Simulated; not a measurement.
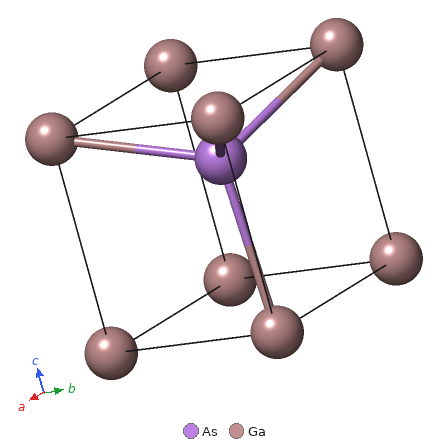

System: GaAs, space group F-43m (No. 216). The picture shows the cell.

Input of the run:
```
crystal:
  lattice:
    - [0.0, 2.82685, 2.82685]
    - [2.82685, 0.0, 2.82685]
    - [2.82685, 2.82685, 0.0]
  atoms:
    - { symbol: As, position: [0.75, 0.75, 0.75] }
    - { symbol: Ga, position: [0.0, 0.0, 0.0] }
hamiltonian:
  xc: lda
  pseudopotentials: { kind: paw }
kpoints:
  mp_grid: { grid: [7, 7, 7] }
scf:
  occupations: { method: fixed }
output:
  forces: true
  stress: true
elastic:
  mode: relaxed_ion
  stencil: two_point
```

Run as:
```bash
dft run input.yaml --threads 2 --pin off --max-ram 5120MiB --backend cpu --events-out ev --progress --plain --runs-dir out
```

How it was computed, with an electronic-structure code: plane-wave DFT, no spin polarisation; elastic constants in Voigt order on the axes of the given cell. Level: LDA.

```json
{"setting": "k mesh", "value": "7×7×7"}
{"setting": "occupations", "value": "fixed"}
{"setting": "potentials", "value": "built-in PAW"}
{"setting": "wave cutoff", "value": "420 eV"}
{"setting": "density cutoff", "value": "1680 eV"}
{"setting": "program settings", "value": "xc grid level 1"}
```

Describe the result: the Young's modulus as a function of direction in the xy, xz and yz planes.

Over all directions E runs from 83 to 130 GPa, a ratio of 1.58. E is 83 GPa along x, y and z alike, and 130 GPa along the body diagonal x + y + z. The Hill averages are K = 66 GPa and G = 45 GPa; K/G = 1.47.

Stiffness matrix C (GPa), Voigt order:
```csv
,xx,yy,zz,yz,xz,xy
xx,108.2,44.2,44.2,0.0,0.0,0.0
yy,44.2,108.2,44.2,0.0,0.0,0.0
zz,44.2,44.2,108.2,0.0,0.0,0.0
yz,0.0,0.0,0.0,55.8,0.0,0.0
xz,0.0,0.0,0.0,0.0,55.8,0.0
xy,0.0,0.0,0.0,0.0,0.0,55.8
```

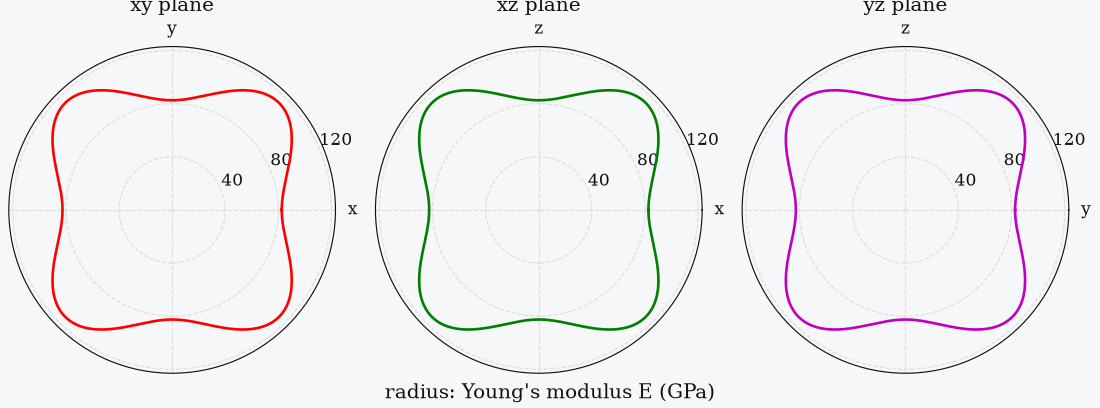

Run time: the LDA elastic-constant run behind this (2 atoms in its input) needed 6 s on 2 threads of AMD EPYC 9R45 (Zen 5), with a peak memory of 0.46 GiB. The host was shared, and the program was a development build.
